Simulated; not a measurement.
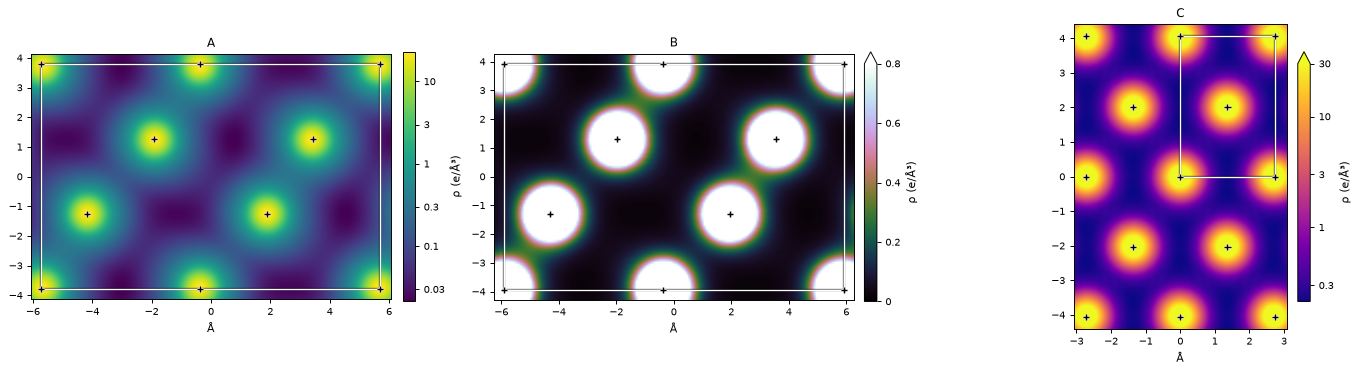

The valence electron density of 3 systems, each on a plane through atoms (crosses mark nuclei in the plane).

Level of theory: Kohn-Sham DFT of a periodic cell, HSE06, built-in PAW.

System 1: Sb, the (110) plane of the conventional cell. Space group R-3m; not relaxed (largest force 0.5 eV/Å).

```xyz
6
Lattice="4.3651 0.0000 0.0000 -2.1825 3.7803 0.0000 0.0000 0.0000 11.4224" Properties=species:S:1:pos:R:3 pbc="T T T"
Sb    2.1826    1.2601    1.1404
Sb    0.0000    2.5202    4.9479
Sb    0.0000    0.0000    8.7554
Sb    0.0000    0.0000    2.6670
Sb    2.1826    1.2601    6.4744
Sb    0.0000    2.5202   10.2820
```

System 2: Cu, the (110) plane of the conventional cell. Space group I4/mmm; a cell that goes back to a database of computed crystals (as listed there, or changed since), not necessarily the ambient phase; computed pressure about 11 GPa in this cell.

```
Cu
1.0
     2.86622    0.00000    0.00000
     0.00000    2.86622    0.00000
     0.00000    0.00000    2.73369
Cu
2
Direct
  0.00000 0.00000 0.00000
  0.50000 0.50000 0.50000
```

System 3: Bi, the (110) plane of the conventional cell. Space group R-3m.

```cif
data_structure
_symmetry_space_group_name_H-M 'P 1'
_symmetry_Int_Tables_number 1
_cell_length_a 4.5350
_cell_length_b 4.5350
_cell_length_c 11.8140
_cell_angle_alpha 90.000
_cell_angle_beta 90.000
_cell_angle_gamma 120.000
_cell_volume 210.42
loop_
_atom_site_label
_atom_site_type_symbol
_atom_site_fract_x
_atom_site_fract_y
_atom_site_fract_z
_atom_site_occupancy
Bi1 Bi 0.66667 0.33333 0.09933 1
Bi2 Bi 0.33333 0.66667 0.43267 1
Bi3 Bi 0.00000 0.00000 0.76600 1
Bi4 Bi 0.00000 0.00000 0.23400 1
Bi5 Bi 0.66667 0.33333 0.56733 1
Bi6 Bi 0.33333 0.66667 0.90067 1
```

Question: Which map belongs to which system?

Answer: Panel A is system 1, Sb: the plane holds Sb. Sb–Sb (2.95 Å): ρ at the midpoint is about 0.34 e/Å³. Panel B is system 3, Bi: the plane holds Bi. Bi–Bi (3.06 Å): the density is about 0.3 e/Å³ at the midpoint. Panel C is system 2, Cu: the plane holds Cu. Cu–Cu (2.44 Å): ρ at the midpoint is about 0.3 e/Å³.

Run times: 3 timed runs behind this (HSE06 single point) needed 9.2 to 14 s of wall time each, on one NVIDIA H100 GPU, with 2 threads of AMD EPYC 7R13 (Zen 3). The hosts were shared, and the program was a development build.
